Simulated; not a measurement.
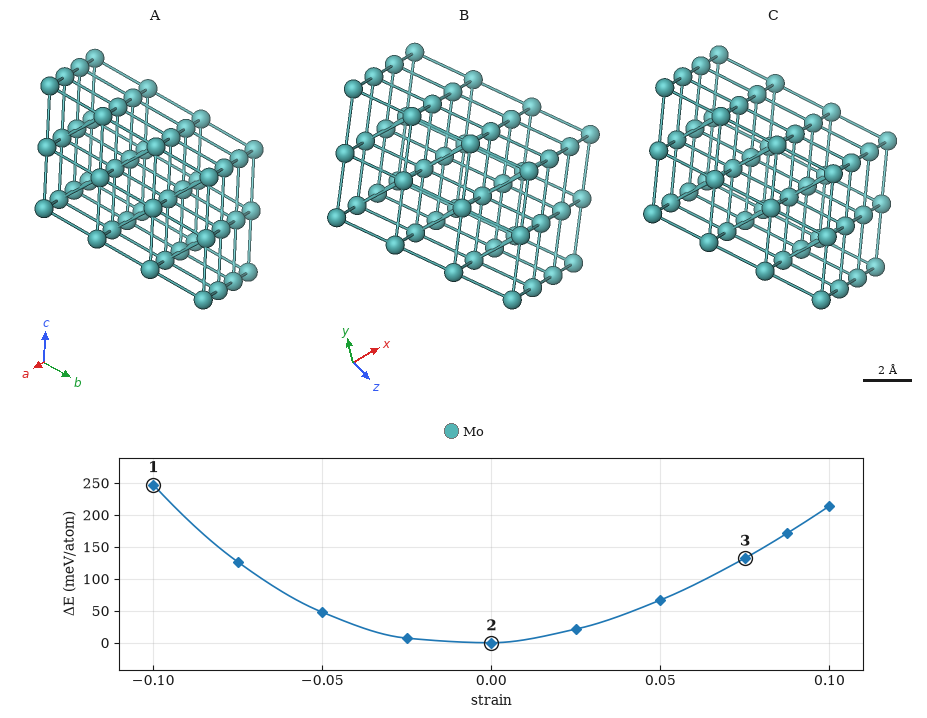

A crystal of Mo (Im-3m): the cell is strained along x alone, with the atoms kept at their fractional coordinates. x, y and z are the Cartesian axes of the input. The frames are shuffled; the numbered points of the plot belong to them. The picture is a ball-and-stick view of the cell of the calculation, repeated 3 × 3 × 2 with one cell outlined, seen slightly off an axis.

The calculation used DFT PBEsol, scalar-relativistic, plane waves, PAW. Settings: plane-wave cutoff 420 eV; k-point mesh 22 × 22 × 22; occupations gaussian; smearing width 0.15 eV; no spin polarisation. Energies (free energies at the smearing named) are counted from the cell as listed in its source, which wasn't relaxed.

**Which frame belongs to which numbered point?**

Point 1 is frame A (the strain −0.10, 247.5 meV/atom); 2 is frame C (the strain 0.00, 0.0 meV/atom); 3 is frame B (the strain 0.075, 132.3 meV/atom). Of the computed points the lowest is at the strain 0.00, 0.0 meV/atom. The end points stand at 247.5 meV/atom (−0.10) and 214.1 meV/atom (0.10). The unrelaxed reference is under a pressure of −3.2 GPa, which tilts the curve. The distortion takes the space group from Im-3m to I4/mmm. At the strain −0.10 the cell of the drawing goes a 2.721 → 2.633 Å, b 2.721 → 2.633 Å, c 2.721 → 2.633 Å, α 109.5° → 115.1°, β 109.5° → 106.8°, γ 109.5° → 106.8°.

Cost: 10 of the runs behind this (PBEsol single point) took 4.5 to 9.3 s of wall time each (median 6.5 s), on one thread of Arm Neoverse V1 or Intel Xeon at 2.7 GHz. Launch command: `dft run input.yaml --threads 1 --pin off --max-ram 2560MiB --backend cpu --events-out ev --progress --plain --runs-dir out`. The hosts were shared with other jobs. The program was a development build.
